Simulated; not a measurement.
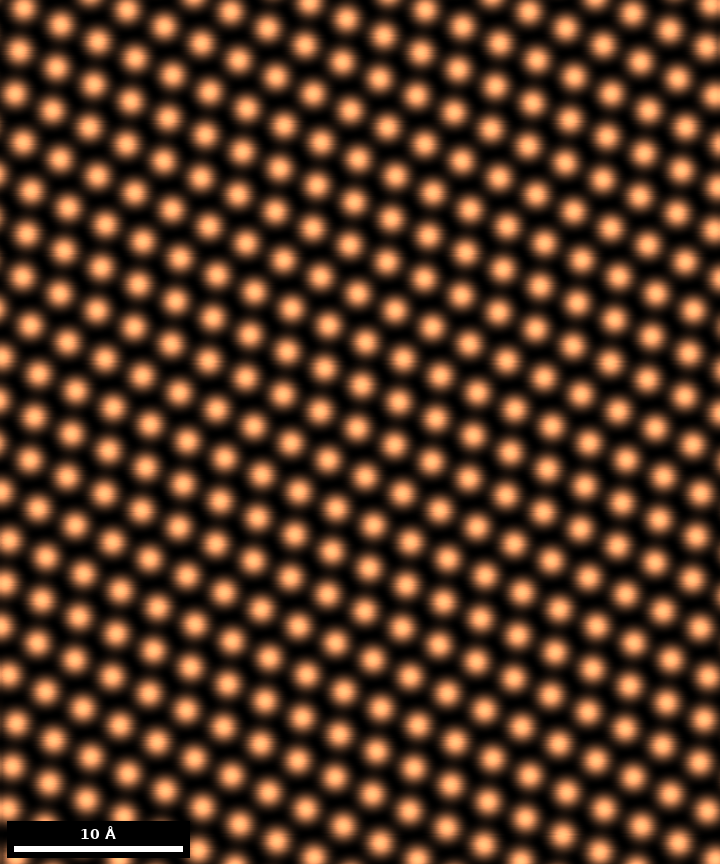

An image along [100] of one of the structures below (computed or model cells, partly hypothetical, each in its standard cell). The image is simulated as a sum over atoms of Z^1.8, blurred by a 1.30 Å probe (no channelling). A slight drift was added.

A. Mo
Space group Fm-3m (No. 225). a = 4.003 Å, b = 4.003 Å, c = 4.003 Å, α = 90.00°, β = 90.00°, γ = 90.00°
```tsv
atom	site	symmetry	x	y	z
Mo	4a	m-3m	0.0000	0.0000	0.0000
```

B. Mo
Space group P6_3/mmc (No. 194). a = 2.785 Å, b = 2.785 Å, c = 9.715 Å, α = 90.00°, β = 90.00°, γ = 120.00°
```json
{"atom": "Mo", "site": "2a", "symmetry": "-3m.", "x": "0.0000", "y": "0.0000", "z": "0.0000"}
{"atom": "Mo", "site": "2c", "symmetry": "-6m2", "x": "0.3333", "y": "0.6667", "z": "0.2500"}
```

C. Mo
Space group Im-3m (No. 229). a = 3.163 Å, b = 3.163 Å, c = 3.163 Å, α = 90.00°, β = 90.00°, γ = 90.00°
```json
{"atom": "Mo", "site": "2a", "symmetry": "m-3m", "x": "0.0000", "y": "0.0000", "z": "0.0000"}
```

D. Mo
Space group P6/mmm (No. 191). a = 4.669 Å, b = 4.669 Å, c = 2.563 Å, α = 90.00°, β = 90.00°, γ = 120.00°
```csv
atom,site,symmetry,x,y,z
Mo,1a,6/mmm,0.0000,0.0000,0.0000
Mo,2d,-6m2,0.3333,0.6667,0.5000
```

> Which of them gives this image?

B, Mo. Along [100] the projected cells are A 2.00 × 2.00 Å, 90°; B 2.41 × 9.71 Å, 90°; C 2.24 × 2.24 Å, 90°; D 2.56 × 4.04 Å, 90°. The image repeats as B does.

Structure B: the geometry given to an electronic-structure calculation, possibly off equilibrium; the starting structure was generated, so it need not be a known form of this composition.

Time and hardware: 4 timed runs behind this took 4.2 to 8.8 s of wall time each, on 1 to 2 threads of Intel Xeon Platinum 8259CL (Skylake/Cascade Lake), where recorded. Launch command of the longest: `dft run input.yaml --threads 1 --pin off --max-ram 3584MiB --backend cpu --events-out ev --progress --plain --runs-dir out`. Some hosts were shared, so the times are rough. The program was a development build.
